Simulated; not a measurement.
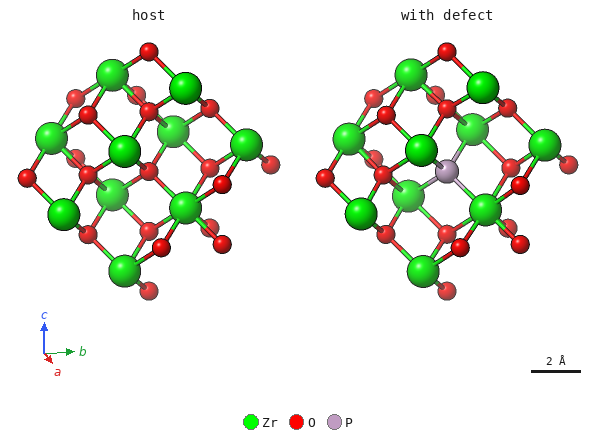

Left: perfect ZrO₂. Right: the same region with one point defect, after relaxing the atoms in a supercell of 24 sites. A ball-and-stick model of the atoms within 5.4 Å of one point, in a slice 4.2 Å thick across the line of sight, seen slightly off an axis.

These are results of an electronic-structure code, DFT, PBE, plane-wave PAW, default files, scalar-relativistic, not measurements. Settings: plane-wave cutoff 420 eV; k-point mesh 3 × 3 × 3; occupations fermi dirac; smearing width 0.01 eV; no spin polarisation. A uniform background neutralises the charged cell. The axes drawn are those of the host's conventional cell.

**What kind of defect was made?**

An oxygen atom is replaced by phosphorus.

The charge state of the cell is −1.

**How does the lattice respond?**

In the host the O atom has 4 Zr at 2.20 Å, 6 O at 2.55 Å; the P atom ends with 4 Zr at 2.32 Å, 6 O at 2.67 Å. Of the host's atoms, an oxygen atom moves furthest from its site, by 0.12 Å. Relaxing the atoms from the host's sites lowers the energy by 1.64 eV.

Limits of the set-up: the periodic images lie only 7.2 Å apart, so the values are limited by the cell's size; the cell is charged, on a uniform background, and energies carry no finite-size correction.

Run time: a run of the calculation behind this (24 atoms in its input) needed 64 s of wall time on one thread of Arm Neoverse V1. Command: `dft run input.yaml --threads 1 --pin off --max-ram 2560MiB --backend cpu --events-out ev --progress --plain --runs-dir out`. The machine was shared, so the time is rough. The program was a development build.
